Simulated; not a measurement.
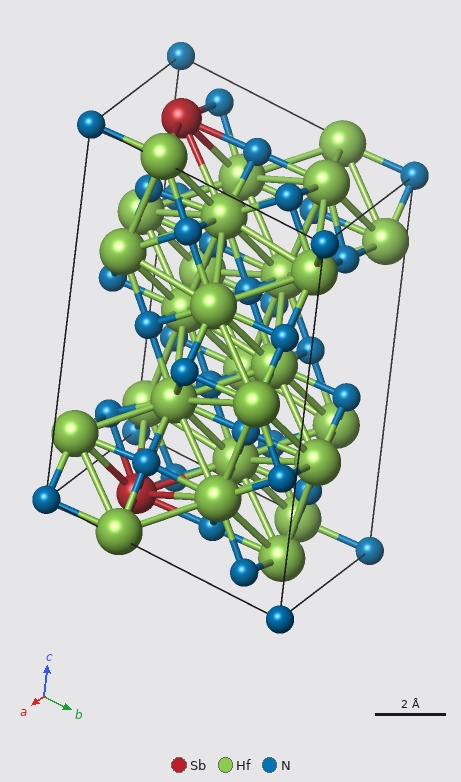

**Figure 1.** The structure (ball-and-stick view of the cell of the calculation, seen slightly off an axis). An atom can appear more than once, as a periodic image. Near neighbours in the periodic cell (some may lie outside the picture): Sb has 12 Hf at 3.10 to 3.25 Å and 6 N at 2.38 to 2.43 Å; Hf has 12 Hf at 3.08 to 3.29 Å and 6 N at 2.16 to 2.28 Å; Hf has 11 Hf at 3.07 to 3.29 Å, 6 N at 2.18 to 2.30 Å and 1 Sb at 3.10 to 3.25 Å; N has 6 Hf at 2.23 to 2.28 Å; N has 5 Hf at 2.16 to 2.30 Å and 1 Sb at 2.38 to 2.43 Å.

Hf$_{23}$SbN$_{24}$: single-point calculation (part 1 of 2)

- system: Hf$_{23}$SbN$_{24}$ (defect cell, 48 atoms in the cell)
- method: DFT PBE, scalar-relativistic, plane waves, PAW, spin-polarised

The structure derives from a Materials Project entry.

### The program's output
```
Engine: dft, x86_64-unknown-linux-gnu
Pseudopotentials: kind: paw
Pseudopotential: Sb, paw, valence charge 15, recommended cutoff 420 eV (normal), Sb.paw
Pseudopotential: Hf, paw, valence charge 26, recommended cutoff 420 eV (normal), Hf.paw
Pseudopotential: N, paw, valence charge 5, recommended cutoff 420 eV (normal), N.paw
Functional definition: PBE
  parameter kappa = 0.804
  parameter beta = 0.06672455060314922
  exchange = pbe_x(kappa = kappa, mu = beta*pi^2/3)
  correlation = pbe_c(beta = beta)
Crystal: 48 atoms, lattice volume = 552.872 Å³
Basis set: ecut = 420 eV, 10751 PW (Γ), exchange–correlation on 108×108×150 points (8 copies of the dense FFT grid, shifted against one another)
Bands: 441, of which v1, the nominal top of the filled ones, is band 367 counted from 1 (366 counted from 0)
Symmetry: 1 space group operations
Space group: P1 (ITA 1), of the structure as read, at distance tolerance 8.2e-5 Å
Magnetic group: BNS 1.1 (UNI 1), of the structure as read, at distance tolerance 8.2e-5 Å
k-points: 8
Non-local potential: Sb, projectors of the file, l = 0: 2, l = 1: 2, l = 2: 2, l = 3: 2
Non-local potential: Hf, projectors of the file, l = 0: 3, l = 1: 2, l = 2: 2, l = 3: 3
Non-local potential: N, projectors of the file, l = 0: 2, l = 1: 2, l = 2: 1
PAW form: soft (Blöchl's): semilocal exchange-correlation on the pseudo side does not see the compensation charge
PAW one-centre angular grid: Sb, 590 points (default); XC on 64 Gauss nodes
PAW one-centre angular grid: Hf, 590 points (default); XC on 64 Gauss nodes
PAW one-centre angular grid: N, 110 points (default); XC on 64 Gauss nodes
Initial density: superposition of atomic densities (chi_scale 0.1, normalization cell, long waves kept (reshape's long-wave potential 0.34 eV rms))
Starting moments: Σ|m| = 1.4 μB on 7 of 48 sites
Initial wavefunctions: pseudopotential atomic-orbital guess
Functional: x = pbe(κ = 0.804, μ = 0.2195149727645171), c = pbe(β = 0.06672455060314922)
SCF iter   1: F=—  HF=-377360.142599 eV  |F-HF|=—  |Δ(HF+E_count)|=         —  Δρ=3.58e-2 (↑3.58e-2 ↓3.16e-2)  dr2=1.01e2  dr2_m=1.09e-1  M=0.053 μB ∫|m|=0.194 μB  β_m=0.30  ethr=3.10e-3  ⟨swp⟩=5.5  Hψ=20185  notcnv=0  defer=285
Mixer restart at iter 1: flushing history
preconditioner: auto → Kerker (q_TF=auto, 2.860 Å⁻¹)  [metal: Δε(μ)=0.020 eV  Ē_g=18.253 eV  σ=0.050 eV  W_gap=0.22  n_scr=204 (ndim 8)  ℏωp=41.4 eV  f_vac=0.000  D(μ)=7.03/eV (n_scr^D=32)]
spin=Collinear: Kerker preconditioning applied to the charge; magnetization (m = ρ↑ − ρ↓) channel mixes plain (no charge-response kernel on spin).
SCF iter   2: F=—  HF=-377357.860533 eV  |F-HF|=—  |Δ(HF+E_count)|=    2.28e0  Δρ=2.50e-2 (↑2.50e-2 ↓2.29e-2)  dr2=6.08e1  dr2_m=5.67e-2  M=0.071 μB ∫|m|=0.160 μB  β_m=0.62  ethr=3.10e-3  ⟨swp⟩=2.0  Hψ=8199  notcnv=0  defer=1002
SCF iter   3: F=—  HF=-377363.230032 eV  |F-HF|=—  |Δ(HF+E_count)|=    5.37e0  Δρ=9.15e-3 (↑8.78e-3 ↓9.15e-3)  dr2=3.93e0  dr2_m=6.27e-4  M=0.023 μB ∫|m|=0.049 μB  β_m=0.74  ethr=3.10e-3  ⟨swp⟩=2.8  Hψ=11618  notcnv=0  defer=1060
SCF iter   4: F=—  HF=-377363.291454 eV  |F-HF|=—  |Δ(HF+E_count)|=   6.14e-2  Δρ=4.10e-3 (↑4.09e-3 ↓4.10e-3)  dr2=4.35e-1  dr2_m=3.69e-5  M=0.009 μB ∫|m|=0.020 μB  β_m=0.65  ethr=5.36e-4  ⟨swp⟩=3.4  Hψ=12756  notcnv=0  defer=1008
SCF iter   5: F=—  HF=-377363.161656 eV  |F-HF|=—  |Δ(HF+E_count)|=   1.30e-1  Δρ=2.33e-3 (↑2.28e-3 ↓2.33e-3)  dr2=1.29e-1  dr2_m=3.16e-5  M=0.008 μB ∫|m|=0.018 μB  β_m=0.67  ethr=5.93e-5  ⟨swp⟩=2.0  Hψ=13100  notcnv=0  defer=1008
SCF iter   6: F=—  HF=-377363.261601 eV  |F-HF|=—  |Δ(HF+E_count)|=   9.99e-2  Δρ=9.74e-4 (↑9.35e-4 ↓9.74e-4)  dr2=2.58e-2  dr2_m=1.18e-5  M=0.007 μB ∫|m|=0.015 μB  β_m=0.71  ethr=1.76e-5  ⟨swp⟩=2.0  Hψ=11610  notcnv=0  defer=1008
SCF iter   7: F=—  HF=-377363.288288 eV  |F-HF|=—  |Δ(HF+E_count)|=   2.67e-2  Δρ=3.44e-4 (↑3.29e-4 ↓3.44e-4)  dr2=2.89e-3  dr2_m=2.99e-6  M=0.006 μB ∫|m|=0.011 μB  β_m=0.85  ethr=3.51e-6  ⟨swp⟩=2.0  Hψ=11370  notcnv=0  defer=1008
SCF iter   8: F=—  HF=-377363.290472 eV  |F-HF|=—  |Δ(HF+E_count)|=   2.18e-3  Δρ=1.18e-4 (↑1.17e-4 ↓1.18e-4)  dr2=6.43e-4  dr2_m=1.71e-7  M=0.005 μB ∫|m|=0.008 μB  β_m=0.78  ethr=3.94e-7  ⟨swp⟩=2.0  Hψ=11527  notcnv=0  defer=1008
SCF iter   9: F=—  HF=-377363.290273 eV  |F-HF|=—  |Δ(HF+E_count)|=   1.98e-4  Δρ=7.10e-5 (↑7.10e-5 ↓7.06e-5)  dr2=2.29e-4  dr2_m=3.75e-8  M=0.004 μB ∫|m|=0.007 μB  β_m=0.68  ethr=8.77e-8  ⟨swp⟩=2.0  Hψ=12892  notcnv=0  defer=1008
SCF iter  10: F=—  HF=-377363.290187 eV  |F-HF|=—  |Δ(HF+E_count)|=   8.64e-5  Δρ=2.82e-5 (↑2.82e-5 ↓2.74e-5)  dr2=3.05e-5  dr2_m=2.38e-8  M=0.003 μB ∫|m|=0.005 μB  β_m=0.84  ethr=3.12e-8  ⟨swp⟩=2.0  Hψ=12888  notcnv=0  defer=1008
SCF iter  11: F=—  HF=-377363.290189 eV  |F-HF|=—  |Δ(HF+E_count)|=   2.01e-6  Δρ=9.99e-6 (↑9.71e-6 ↓9.99e-6)  dr2=3.34e-6  dr2_m=1.23e-8  M=0.002 μB ∫|m|=0.004 μB  β_m=0.92  ethr=4.16e-9  ⟨swp⟩=2.0  Hψ=12922  notcnv=0  defer=1008
SCF iter  12: F=—  HF=-377363.290189 eV  |F-HF|=—  |Δ(HF+E_count)|=   1.58e-7  Δρ=5.19e-6 (↑5.19e-6 ↓4.96e-6)  dr2=6.66e-7  dr2_m=6.32e-9  M=0.002 μB ∫|m|=0.003 μB  β_m=0.74  ethr=4.56e-10  ⟨swp⟩=2.0  Hψ=12766  notcnv=0  defer=1008
SCF iter  13: F=—  HF=-377363.290188 eV  |F-HF|=—  |Δ(HF+E_count)|=   4.98e-7  Δρ=2.74e-6 (↑2.34e-6 ↓2.74e-6)  dr2=1.48e-7  dr2_m=4.97e-9  M=0.002 μB ∫|m|=0.003 μB  β_m=0.68  ethr=9.09e-11  ⟨swp⟩=3.0  Hψ=13148  notcnv=0  defer=1008
SCF iter  14: F=—  HF=-377363.290188 eV  |F-HF|=—  |Δ(HF+E_count)|=   1.57e-9  Δρ=1.55e-6 (↑1.34e-6 ↓1.55e-6)  dr2=5.28e-8  dr2_m=3.59e-9  M=0.001 μB ∫|m|=0.002 μB  β_m=0.73  ethr=1.36e-11  ⟨swp⟩=10.8  Hψ=39421  notcnv=0
SCF iter  15: F=—  HF=-377363.290188 eV  |F-HF|=—  |Δ(HF+E_count)|=   1.19e-8  Δρ=9.39e-7 (↑8.67e-7 ↓9.39e-7)  dr2=1.39e-8  dr2_m=2.23e-9  M=0.001 μB ∫|m|=0.002 μB  β_m=0.68  ethr=7.20e-12  ⟨swp⟩=4.9  Hψ=21844  notcnv=0
SCF iter  16: F=—  HF=-377363.290188 eV  |F-HF|=—  |Δ(HF+E_count)|=   2.39e-9  Δρ=6.85e-7 (↑6.35e-7 ↓6.85e-7)  dr2=4.83e-9  dr2_m=1.46e-9  M=0.001 μB ∫|m|=0.001 μB  β_m=0.75  ethr=1.90e-12  ⟨swp⟩=4.0  Hψ=19648  notcnv=0
SCF iter  17: F=—  HF=-377363.290188 eV  |F-HF|=—  |Δ(HF+E_count)|=   5.36e-9  Δρ=4.61e-7 (↑4.58e-7 ↓4.61e-7)  dr2=1.08e-9  dr2_m=8.84e-10  M=0.001 μB ∫|m|=0.001 μB  β_m=0.87  ethr=1.00e-12  ⟨swp⟩=3.0  Hψ=15584  notcnv=0
SCF iter  18: F=-377363.290188 eV  HF=-377363.290188 eV  |F-HF|=5.82e-11  |Δ(HF+E_count)|=   6.29e-9  Δρ=2.76e-7 (↑2.66e-7 ↓2.76e-7)  dr2=2.62e-10  dr2_m=3.32e-10  M=0.000 μB ∫|m|=0.001 μB  ethr=1.00e-12  ⟨swp⟩=3.0  Hψ=17170  notcnv=0
SCF 1 converged in 18 iterations: F = -377363.290188 eV  dr2 = 2.62e-10
  greatest PAW one-centre occupation: 0.998 electrons in one spin orbital (limit 2), on the Hf atom at site 5 (counted from 0), in its partial waves of l = 0
```

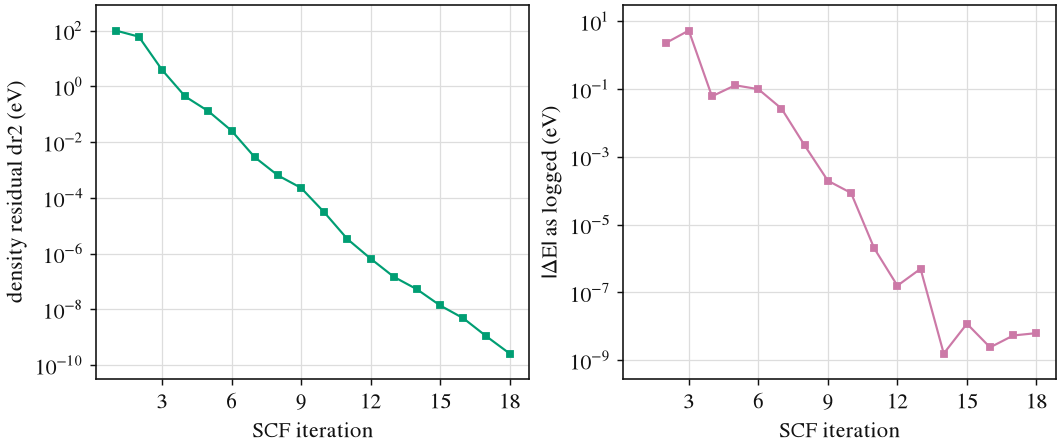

**Figure 2.** Convergence of the self-consistent field: density residual dr2 and size of the energy change against the SCF iteration. The residual falls at every step.

```
WARN: the starting moments were not kept: the SCF closed with an absolute magnetisation of 6.8e-4 μB, where they sum to 1.4 μB in size (7 sites). That is at most 0.1 of that sum. Measured as dr2_m measures the in/out step, that magnetisation stands 4.7e-9 eV from none, at or under the dr2_threshold of 1.0e-7 eV: it is no larger than a step whose dr2_m would equal this threshold. The system may hold no moment; this SCF shows only that its start led to no more than that. To try another start: raise the starting moments (crystal.atoms[].spin, magnetization.per_species, magnetization.initial_magnetization, or on a non-collinear deck that types none of these the spinor_matrix: blocks that start its atoms; where the total moment is fixed, keep their sum and leave initial_magnetization as it is; typed ones take the place of any that the run laid by itself, positive ones on a crystal's lanthanoids without a Hubbard term where scf.initial_density.shell_occupations: [] is typed) or, if the notice of its spin-set hold's release reads "site moments contracting" or "site moments show no strong build", lengthen the hold (scf.mixing.spin_hold: { on: { confirm: 4 } }). Each may lead to a state that holds a moment. A second SCF, from the converged charge density, with the starting moments and any scf.initial_density.shell_occupations laid on it anew, would have followed, and was not run: the deck does not ask for one (magnetization.retry_lost_moments is false, the default). To let it run, set magnetization.retry_lost_moments: true and run the deck again, where that key's refused combinations let it; where memory then withholds it, that run's warning says so.
SCF converged after 18 iterations
Magnetization: 0.0004 μB (366.5002 up, 366.4998 down)
Absolute magnetization: 0.0007 μB (∫|ρ↑−ρ↓|, with the PAW one-centre terms)
Spin contamination: 0.0000 ħ² per cell (⟨S²⟩ above its minimum at these occupations)
Per-site moments (μB) at R_I (Å): [(-1.2456780178705872e-6, 0.9809999817448095), (-4.139927994168801e-6, 0.9317626530130565), (-3.114031549504697e-6, 0.9165714479551461), (-3.8255622734791895e-6, 0.9234402232379326), (-4.8758061755420825e-6, 0.9264693418296224), (-3.2509493360241768e-6, 0.9170177389236092), (-4.665556719443295e-6, 0.9318193287968826), (-4.746374707476932e-6, 0.931976985466707), (-4.542649237335289e-6, 0.9262594771825902), (-2.803624427027513e-6, 0.9184175546920152), (-3.4051555234316244e-6, 0.9248919127081366), (-2.8697155029347584e-6, 0.9168586242833965), (1.2948005067810773e-5, 0.8996970173241885), (1.2967611769889844e-5, 0.8994938047135946), (1.5584691376481265e-5, 0.9302596680147451), (1.5588041808965778e-5, 0.9302266332383596), (1.1782394150371653e-5, 0.8892653447738527), (1.1771051356646962e-5, 0.8890964645774367), (1.230203163078766e-5, 0.9306387776996469), (1.2309914418688962e-5, 0.930732850936724), (9.607725380158144e-6, 0.890055317672298), (9.594701274924461e-6, 0.8898030968960935), (1.2654970707950313e-5, 0.9304092502844207), (1.2648050025371456e-5, 0.9303968261902154), (3.4387379746266236e-6, 0.9309911825894379), (3.265343100443436e-6, 0.8994938047135946), (1.133807430611814e-6, 0.9275482593420907), (-4.5617363618506854e-7, 0.8890964645774367), (7.532452361034686e-7, 0.9251664018482908), (1.4490095841958656e-6, 0.9264744094543664), (1.2446846719627638e-6, 0.9201480448728716), (1.248223652128566e-6, 0.9214847106358248), (1.1868949653401668e-6, 0.9255124251924862), (1.8102122606089526e-6, 0.9262753112001229), (-4.857129233901403e-7, 0.8898030968960935), (1.2347636091370313e-6, 0.9290997831346121), (3.231518322309272e-6, 0.8996970173241885), (3.413747595287545e-6, 0.9309139341863343), (-4.299152070173432e-7, 0.8892653447738527), (1.1423665307071768e-6, 0.9275841095884656), (1.4318122754447649e-6, 0.9264693418296224), (7.48916378514889e-7, 0.9251956736824828), (1.2376633809582183e-6, 0.9214896587386064), (1.2357965502309356e-6, 0.9202024103854364), (1.8036991515930789e-6, 0.9262594771825902), (1.1872411101602346e-6, 0.9254806871767062), (1.2297204865918027e-6, 0.9290743156721913), (-4.770464154540094e-7, 0.890055317672298)]
Free energy (F): -377363.290188 eV
Harris-Foulkes:  -377363.290188 eV  (|F-HF|=5.82e-11)
Internal energy: -377363.262510 eV  (E = F + TS)
E sigma→0 (E₀):  -377363.276349 eV
Entropy (-TS):   -0.027678 eV (-0.577 meV/atom)
Fermi energy:    23.076983 eV
--- Per-component energies (eV) ---
  E_band       = 4125.972282
  E_kinetic    = 13171.742380
  E_local      = -111104.965912  (includes V_loc(G=0)·N_el)
  E_nonlocal   = -27150.238260
  E_hartree    = 52774.735260
  E_xc         = -8527.724673
  E_vxc        = -8118.669446  (∫ρ·V_xc dr)
  E_paw        = -166966.450718  (= ΣΔE_a)
  E_vpaw       = 31778.628725  (= ΣTr[D̂ρ^β])
  E_aug_tail   = 0.002308  (compensation charges beyond the density's cutoff)
  E_ewald      = -129560.362895
  E_smearing   = -0.027678  (= −TS)
  E_closure    = 0.000000  (closes the sum)
  Σ components = -377363.290188   (vs F -377363.290188, Δ=0.00e0)
--- Forces (eV/Å), atoms counted from 1 ---
  atom   1  Sb    -0.00093662    -0.01440483    -0.00092647
  atom   2  Hf     0.01456696     0.01411466     0.00026805
  atom   3  Hf     0.00977521     0.02270647     0.00266144
  atom   4  Hf    -0.00419312     0.01217289     0.00143952
  atom   5  Hf     0.02575961     0.00952752     0.00076392
  atom   6  Hf     0.01715115     0.01514186     0.00166452
  atom   7  Hf     0.02337562     0.01021911     0.00076208
  atom   8  Hf     0.02733870     0.00946261     0.00183973
  atom   9  Hf     0.02944875     0.02726792     0.00048354
  atom  10  Hf     0.03163457     0.01926158    -0.00035389
  atom  11  Hf     0.01309995     0.03317178     0.00188732
  atom  12  Hf     0.02289242     0.01156149     0.00143253
  atom  13  Hf     0.00437671     0.00680370     0.01917074
  atom  14  Hf     0.00473776     0.00712183    -0.01919790
  atom  15  Hf     0.00338069     0.02403601    -0.00628626
  atom  16  Hf     0.00607673     0.02758658     0.00598607
  atom  17  Hf     0.03230823     0.01977303     0.00303232
  atom  18  Hf     0.03224570     0.02055343    -0.00350953
  atom  19  Hf     0.01585158     0.01441636    -0.00780055
  atom  20  Hf     0.01718845     0.01392840     0.00409800
  atom  21  Hf     0.01607321     0.01478728    -0.00429973
  atom  22  Hf     0.01435964     0.00952733     0.00212225
  atom  23  Hf    -0.00945014     0.03318869    -0.00514176
  atom  24  Hf    -0.00973548     0.03375045     0.00535411
  atom  25  N     -0.01623962    -0.01016255    -0.00109477
  atom  26  N      0.01054770    -0.02724803    -0.00695162
  atom  27  N     -0.02007424    -0.00933280     0.00189520
  atom  28  N     -0.00062802    -0.01839585     0.01276673
  atom  29  N     -0.01423705    -0.01945281     0.00241741
  atom  30  N     -0.02004901    -0.01276145     0.00178199
  atom  31  N     -0.02827340    -0.02265774     0.00237296
  atom  32  N     -0.02848889    -0.01154159    -0.00363394
  atom  33  N     -0.01417273    -0.01721674     0.00044437
  atom  34  N     -0.01489203    -0.01526740     0.00509652
  atom  35  N     -0.00395325    -0.01591726    -0.00185230
  atom  36  N     -0.02332090    -0.01978967    -0.00165333
  atom  37  N      0.01401873    -0.02591313     0.00697852
  atom  38  N     -0.01356749    -0.01157473     0.00052789
  atom  39  N      0.00042994    -0.01673703    -0.01436249
  atom  40  N     -0.01942749    -0.00948837    -0.00084531
  atom  41  N     -0.02108079    -0.01235919    -0.00218373
  atom  42  N     -0.01354865    -0.01849199    -0.00362531
  atom  43  N     -0.02611951    -0.01483499     0.00395811
  atom  44  N     -0.02665680    -0.02011135    -0.00272003
  atom  45  N     -0.01547418    -0.01702141    -0.00520751
  atom  46  N     -0.01319011    -0.01499591    -0.00104693
  atom  47  N     -0.02092853    -0.01726333     0.00171077
  atom  48  N     -0.00800004    -0.01714107    -0.00022318
  max |Σ_I F_I| component: 2.39e-7 eV/Å
--- Band table (eV; the first three rows and the last of 16) ---
  k-point 0 ↑: bands = ["-39.1310", "-39.1168", "-39.1001", "-39.0892", "-39.0837", "-39.0758", "-39.0719", "-39.0632", "-39.0630", "-39.0622", ... 231 levels left out ..., "11.1287", "11.1307", "11.1312", "11.1345", "11.1346", "11.1359", "11.1392", "11.1404", "11.1405", "11.1426", "11.1438", "11.1442", "11.1461", "11.1475", "11.1497", "11.1517", "11.1517", "11.1524", "11.1532", "11.1550", "11.1557", "11.1577", "11.1585", "11.1593", "11.1624", "11.1652", "11.1676", "11.1676", "11.1731",
      "11.1765", "11.1778", "11.1793", "11.1803", "11.1870", "11.1877", "11.1904", "11.1919", "11.1921", "11.1995", "11.2271", "11.2290", "12.8487", "14.8436", "15.3495", "15.9483", "16.0568", "16.0690", "16.4064", "16.4960", "16.5489", "16.6395", "16.7104", "16.8917", "16.9456", "16.9686", "17.1078", "17.1764", "17.1998", "17.2187", "17.2258", "17.2386", "17.2705", "17.2749", "17.2860", "17.2922", "17.3152", "17.3169", "17.3551", "17.3998",
      "17.4340", "17.4486", "17.6417", "17.7539", "17.7770", "17.7880", "17.8175", "17.8431", "17.8543", "17.8555", "17.8585", "17.9159", "17.9600", "17.9868", "18.0621", "18.3293", "18.3382", "18.4109", "18.5107", "18.5255", "18.5464", "18.6244", "18.6825", "18.7953", "18.8055", "18.8438", "18.8510", "18.8720", "18.8945", "19.0257", "19.1403", "19.1479", "19.2243", "19.2451", "19.2499", "19.7671", "19.7697", "19.9663", "20.0335", "20.0401",
      "20.5864", "20.7166", "20.7650", "20.8808", "21.0838", "21.4122", "21.5261", "21.5879", "22.4889", "22.6559", "22.8276", "22.8939", "22.9196", "22.9372", "22.9571", "22.9753", "22.9808", "23.0050", "23.0388", "23.0673", "23.2087", "23.3086", "23.3594", "23.5894", "23.5955", "24.2130", "24.2558", "24.3107", "24.6126", "24.9173", "25.2854", "25.2987", "25.3632", "25.5505", "25.6021", "25.8703", "26.0167", "26.0288", "26.1353", "26.1748",
      "26.2036", "26.2530", "26.2850", "26.4122", "26.5928", "26.6533", "26.7230", "26.9353", "27.0423", "27.2615", "27.4115", "27.4353", "27.4638", "27.4727", "27.4860", "27.5192", "27.5289", "27.5351", "27.5652", "27.6169", "27.6445", "27.6948", "27.7412", "27.7610", "27.8036", "27.8426", "27.8789", "27.9020", "27.9540", "28.0079", "28.0580", "28.0899", "28.1075", "28.1083", "28.1509", "28.1560", "28.2516", "28.2658", "28.2788", "28.4142",
      "28.4257", "28.5265", "28.5780", "28.5905", "28.6146", "28.6204", "28.6891", "28.7260", "28.7287", "28.8783", "28.8807"]
```

Cost: the run behind this (48 atoms in its input) needed 3.1 min of wall time on 8 threads of Intel Xeon Platinum 8375C (Ice Lake), with a peak memory of 8.8 GiB. The command was `dft run input.yaml --threads 8 --pin off --max-ram 16384MiB --backend cpu --events-out ev --progress --plain --runs-dir out`. The host was shared, and the program was a development build.
